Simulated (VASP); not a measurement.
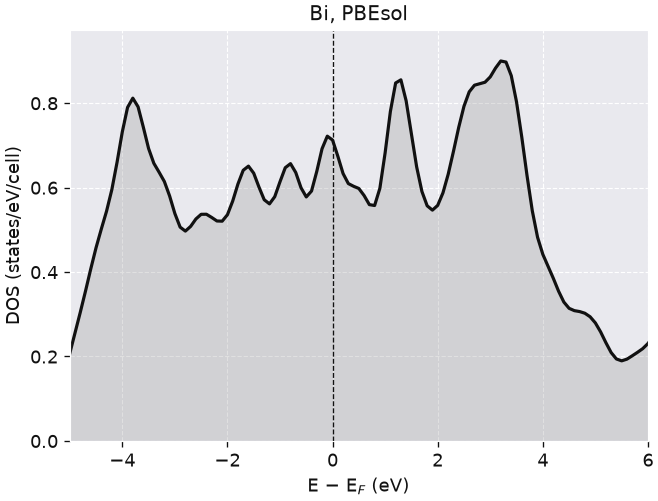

Density of states. Energies are counted from the Fermi level. The DOS curve is built from the levels of the k mesh with Gaussians 0.55 eV wide, which also blur the band edges; ripples of that width can come from the mesh.

The material is bcc Bi, space group Im-3m, 1 atom in the primitive cell; cubic a = 3.912 Å.

Computed with VASP 6.6.1: PBEsol, VASP PAW PBE potentials, release 64 (Bi_d), no spin polarisation, no spin-orbit coupling, 14×14×14 k mesh, 520 eV cutoff, Methfessel-Paxton smearing of 0.1 eV.

> Metal or insulator, and how many states lie at the Fermi level?

It is a metal. The density of states at the Fermi level is about 0.69 per eV and cell (mean within 0.25 eV).

The PAW data sets were made with another functional. Spin-orbit coupling is left out, which matters for Bi. This isn't the form of Bi at room conditions, which is rhombohedral. The cell was relaxed beforehand with PBEsol.

Run time: the PBEsol band structure behind this took 45 s of wall time on one MPI rank of Intel Xeon Platinum 8375C (Ice Lake). The command was `mpirun -np 1 vasp_std > vasp.out`. The host was shared with other jobs, which can slow a run.
